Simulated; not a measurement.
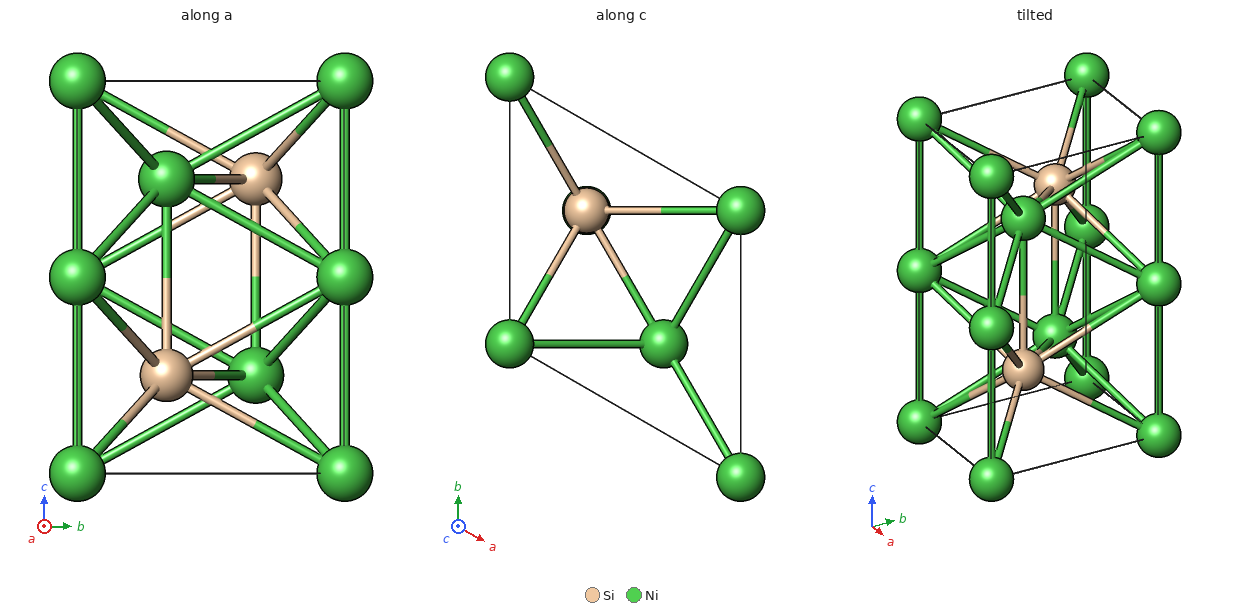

This ball-and-stick model is shown along the a axis, along the c axis and slightly off an axis. Lines trace the edges of the conventional unit cell.

Explain the picture.

The material is SiNi₂. Its lattice is primitive hexagonal, its space group P6_3/mmc (No. 194). In terms of structure types, this is Ni₂In type. In the cell are 2 Si, 4 Ni, which makes 2 formula units. The neighbours of Si are eleven Ni. Ni takes two kinds of site: 2a with eight Ni and six Si; 2c with six Ni and five Si. The bonds build a three-dimensional framework.

Starting structure: a structure as deposited in the Crystallography Open Database. A relaxation with DFT PBEsol, scalar-relativistic, plane waves, PAW gave the geometry drawn.

Run time: the PBEsol cell relaxation behind this (6 atoms in its input) took 52 s on 2 threads of Arm Neoverse V1, with a peak memory of 0.53 GiB. The host was shared, so the time is rough. The program was a development build.
